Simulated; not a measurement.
System: Ni.

The calculation's input:

```
crystal:
  lattice:
    - [-1.3283668512, 1.3283668512, 1.2730182324]
    - [1.3283668512, -1.3283668512, 1.2730182324]
    - [1.3283668512, 1.3283668512, -1.2730182324]
  atoms:
    - { symbol: Ni, position: [0.0, 0.0, 0.0], spin: 0.5 }
basis:
  ecutwfc: 420
kpoints:
  mp_grid: { grid: [24, 24, 24] }
hamiltonian:
  xc: pbesol
scf:
  occupations: { method: gaussian, width: 0.15 }
output:
  forces: true
  stress: true
  eigenvalues: true
  populations: true
  write_density: true
  write_potential: true
  elf: true
  volumetric_format: npy
magnetization:
  spin_polarized: true
```

Launched as:

```sh
dft run input.yaml --threads 1 --pin off --max-ram 2560MiB --backend cpu --events-out ev --progress --plain --runs-dir out
```

Below, planes, directions and counts refer to the conventional cell (a = 2.66 Å, b = 2.66 Å, c = 2.55 Å, α = 90.00°, β = 90.00°, γ = 90.00°).

Space group I4/mmm; a structure from a database of computed crystals, not necessarily the ambient phase; changed on purpose from its base cell (strain -0.040 along x and y, -0.080 along z, atoms carried along); computed pressure about 47 GPa in this cell; the program warned that a starting moment wasn't kept; spin-polarised, but the moments vanished.

Method: DFT PBEsol, scalar-relativistic, plane waves, PAW.

Q: What can the converged valence pseudo-density and electron localisation function tell about the bonding?

A: Ni–Ni (2.27 Å): ρ is about 0.47 e/Å³ halfway; the ELF is about 0.25 at the midpoint; no shared electron pair shows on this line.

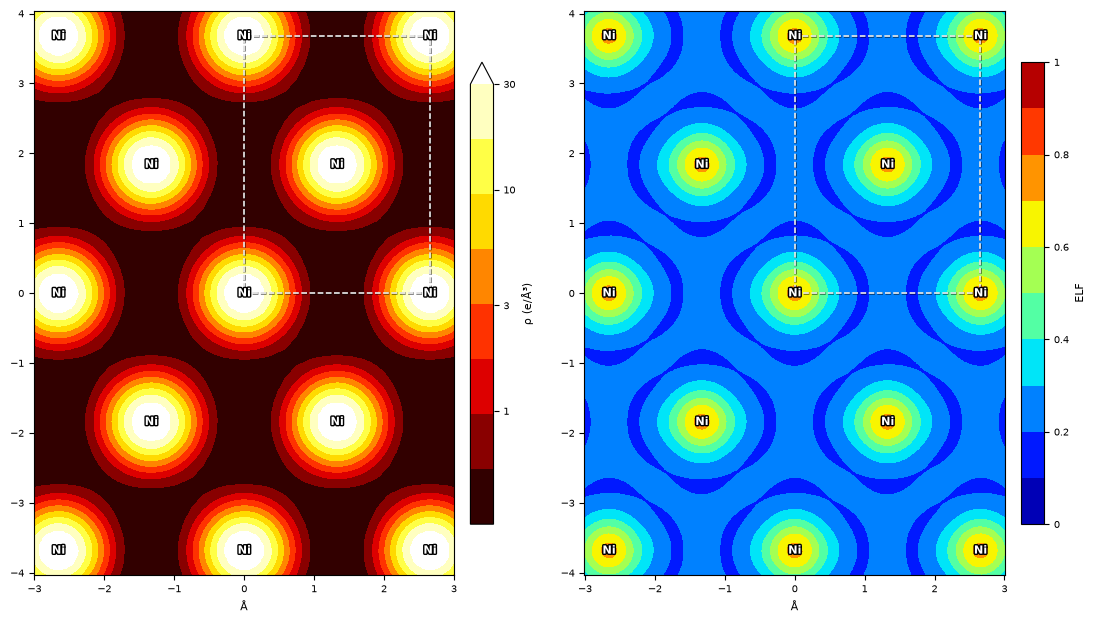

Computed valence pseudo-density and electron localisation function on the (101̄) plane of the conventional cell, in this order. 

Core electrons are frozen (PAW), and the valence fields are smoothed inside the atomic spheres.

Cost: the PBEsol single point behind this needed 2.7 min on one thread of Intel Xeon at 2.7 GHz, with a peak memory of 1.2 GiB. The host was shared, and the program was a development build.
